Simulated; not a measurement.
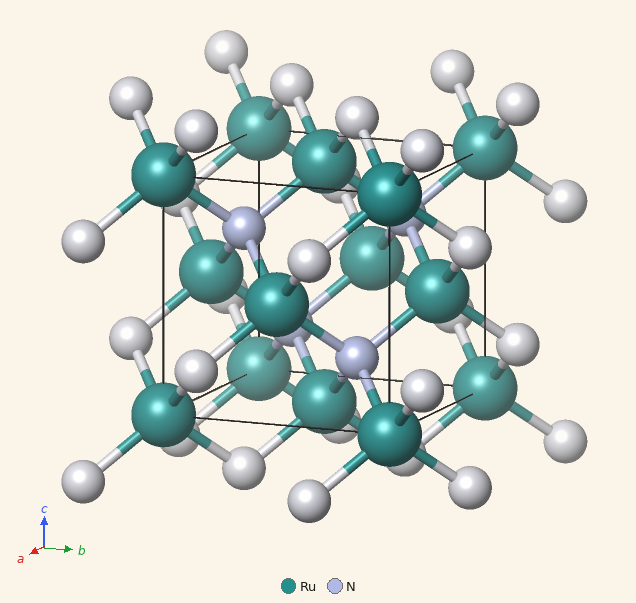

Crystal structure, ball-and-stick style, seen slightly off an axis. Thin lines show the conventional unit cell, with boundary atoms drawn in all their periodic places. Atoms outside the box are added where they are bonded to one inside, in fainter colours. Cell: a = 4.55 Å, b = 4.55 Å, c = 4.55 Å, α = 90.00°, β = 90.00°, γ = 90.00°.

The starting point was a structure listed in the Materials Project. Earlier steps of the study may have refined or changed the cell and positions. It was run through an electronic-structure code as a DFT input.

Question: Characterise what is shown.

Answer: Chemical formula RuN. Space group: F-43m (No. 216). Lattice: face-centred cubic. Among the common structure types it is zinc blende (sphalerite type). With Z = 4, the cell contains 4 Ru, 4 N. Each Ru has four N in a tetrahedral arrangement at about 2.0 Å. About every N there are four Ru in a tetrahedral arrangement at about 2.0 Å. The bonds build a three-dimensional framework.

Setup: DFT PBE, scalar-relativistic, plane waves, PAW; 420 eV cutoff, k-points about 0.15 Å⁻¹ apart, Gaussian smearing of 0.1 eV, no spin polarisation.

Question: Is it conducting or gapped at this level?

Answer: No gap: in this calculation bands cross the Fermi level.

Question: How are the electrons shared out in a Bader analysis?

Answer: Ru +0.98 e; N -0.98 e.

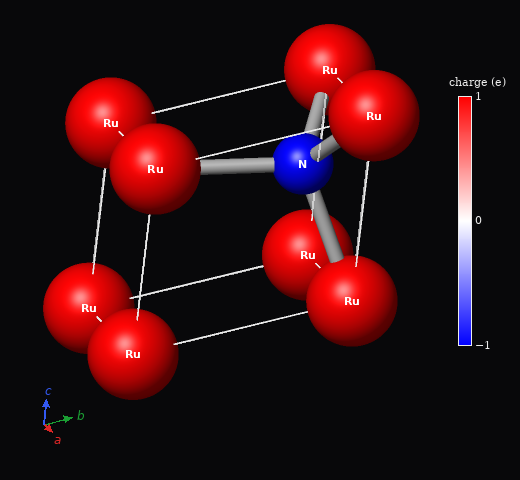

The atoms coloured by those charges. The run's cell of 2 atoms is drawn, so axes and origin can differ from the first picture.

Question: Do the forces and the stress vanish for this geometry?

Answer: Yes. All forces vanish to within 0.01 eV/Å. The pressure is 0.0 GPa, close to zero.

Run time: the PBE single point behind this (2 atoms in its input) took 37 s (wall time) on one thread of Arm Neoverse V1. Command: `dft run input.yaml --threads 1 --pin off --max-ram 2560MiB --backend cpu --events-out ev --progress --plain --runs-dir out`. The host was shared, so the time is rough. The program was a development build.
